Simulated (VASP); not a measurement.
# Run report: Sn4P3, density-of-states run

The run: density-of-states run of Sn4P3 (R-3m, 7 atoms in the cell). Method and program: Kohn-Sham DFT of a periodic cell, revPBE, VASP PAW PBE potentials, recommended, no spin polarisation (VASP 6.6.1).

The structure derives from a Materials Project entry.

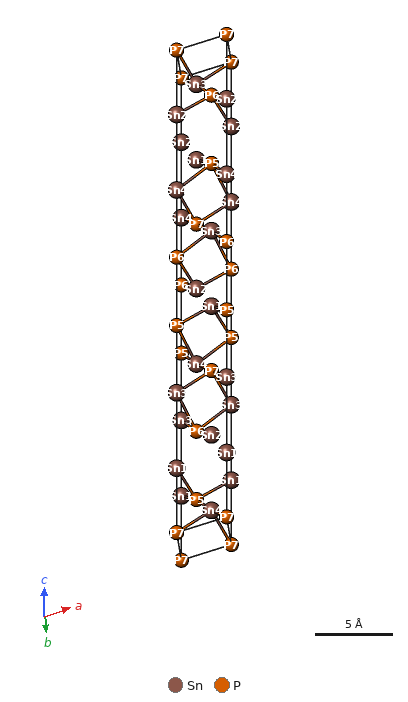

*The structure (ball-and-stick view of the cell 3 times as large as that of the calculation, set on its symmetry axes, seen at an oblique angle; atoms are numbered from 1 in the order of the input).*

INCAR
```
ENCUT = 520.000000
SIGMA = 0.100000
EDIFF = 1.00e-06
ALGO = Fast
GGA = RE
PREC = Accurate
ISIF = 2
ISMEAR = -1
LORBIT = 10
NBANDS = 44
NELM = 80
NELMIN = 4
LASPH = .TRUE.
LCHARG = .FALSE.
LWAVE = .FALSE.
LREAL = .FALSE.
```

KPOINTS
```
KPOINTS created by Atomic Simulation Environment
0
Gamma
4 4 4
0 0 0
```

POSCAR
```
Sn4P3
1.0
    1.9918564769      1.1499988731     11.8929404635
   -1.9918564769      1.1499988731     11.8929404635
    0.0000000000     -2.2999977463     11.8929404635
Sn P
4 3
Direct
    0.1333944100      0.1333944100      0.1333944100
    0.8666055900      0.8666055900      0.8666055900
    0.2898662400      0.2898662400      0.2898662400
    0.7101337600      0.7101337600      0.7101337600
    0.4292584600      0.4292584600      0.4292584600
    0.5707415400      0.5707415400      0.5707415400
    0.0000000000      0.0000000000      0.0000000000
```

Launched with:
```bash
python run.py
```

OSZICAR
```
N       E                     dE             d eps       ncg     rms          rms(c)
DAV:   1     0.727343681519E+03    0.72734E+03   -0.33636E+04  1188   0.223E+03
DAV:   2     0.851305296927E+02   -0.64221E+03   -0.62790E+03  1144   0.599E+02
DAV:   3    -0.237422954187E+02   -0.10887E+03   -0.10621E+03  1336   0.201E+02
DAV:   4    -0.303995980779E+02   -0.66573E+01   -0.65894E+01  1336   0.501E+01
DAV:   5    -0.306244133138E+02   -0.22482E+00   -0.22414E+00  1528   0.950E+00    0.771E+00
RMM:   6    -0.298837039885E+02    0.74071E+00   -0.14526E+00  1373   0.480E+00    0.468E+00
RMM:   7    -0.299043025630E+02   -0.20599E-01   -0.11334E+00  1382   0.289E+00    0.171E+00
RMM:   8    -0.298863762155E+02    0.17926E-01   -0.11112E-01  1445   0.218E+00    0.444E-01
RMM:   9    -0.298884464944E+02   -0.20703E-02   -0.27075E-02  1651   0.885E-01    0.229E-01
RMM:  10    -0.298891881537E+02   -0.74166E-03   -0.72726E-03  1766   0.392E-01    0.140E-01
RMM:  11    -0.298892679938E+02   -0.79840E-04   -0.14790E-03  1542   0.187E-01    0.766E-02
RMM:  12    -0.298892581306E+02    0.98632E-05   -0.37127E-04  1784   0.103E-01    0.464E-02
RMM:  13    -0.298892660569E+02   -0.79263E-05   -0.68541E-05  1731   0.368E-02    0.708E-02
RMM:  14    -0.298892673312E+02   -0.12743E-05   -0.15351E-05  1227   0.209E-02    0.227E-02
RMM:  15    -0.298892672446E+02    0.86513E-07   -0.43507E-06  1248   0.107E-02
   1 F= -.29889267E+02 E0= -.29867787E+02  d E =-.429603E-01
```

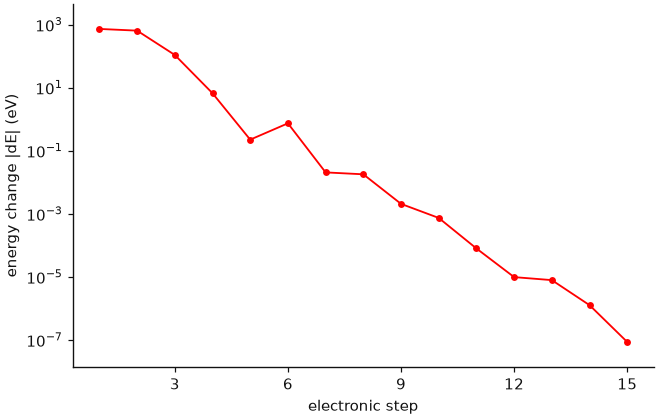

*Convergence of the self-consistent field: energy change |dE| against the electronic step.*

It takes 15 electronic steps. The density is held fixed in the first few steps, and dE rises again when its update begins.

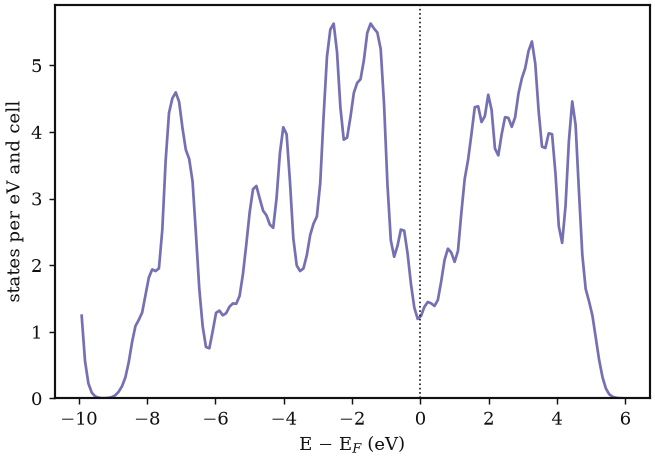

*Density of states from the levels on the mesh of the run, whose fine structure reflects that mesh, with energies from the Fermi level of the run.*

At the top of the window the curve may fall because the computed bands end.

Key numbers

```tsv
quantity	value
outcome	converged
space group (tolerance 0.01 Å)	R-3m (166)
electrons treated	71
free energy	−29.8893 eV
Fermi energy of the self-consistent step	7.604 eV
gap on the k-point mesh	none (metallic)
pressure	2.10 GPa
largest force (length of the vector)	0.176 eV/Å
hardware	1 thread of Intel Xeon (Granite Rapids), 192 GiB of memory available, shared host
wall time	13 min
peak memory	1.3 GiB
```

Settings chosen away from the usual ones: NELMIN set to 4; k set to [4, 4, 4]; ISMEAR set to -1; SIGMA set to 0.1. The settings depart from the standard set-up of this series, which can bear on the numbers.
